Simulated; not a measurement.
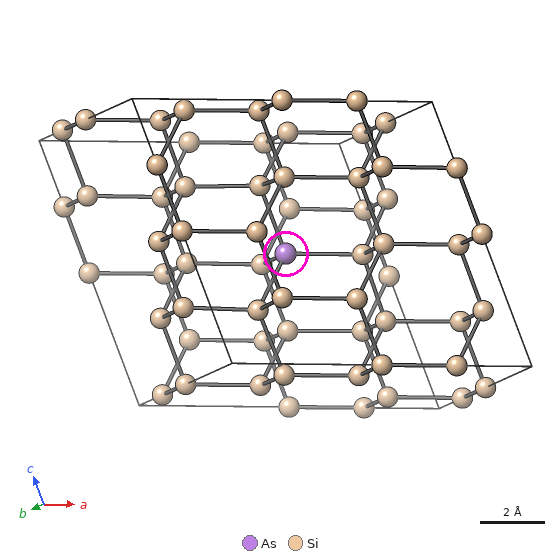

An orthographic ball-and-stick view of the structure, from a general direction. One supercell is framed, with atoms on its boundary repeated. The host is Si, in a cell of 32 sites, and the cell carries a charge of +1. A ring marks the defect's site.

Identify the point defect.

Answer. Arsenic on a silicon site (a substitutional impurity). It is bonded to four Si in a tetrahedral arrangement at about 2.4 Å.

The atoms were relaxed in the host's cell with the program, DFT PBE, scalar-relativistic, plane waves, PAW.

Cost: the PBE relaxation behind this (32 atoms in its input) took 8.6 s (wall time) on 8 threads of Arm Neoverse V1, with a peak memory of 1 GiB. The machine was shared, so the time is rough. The program was a development build.
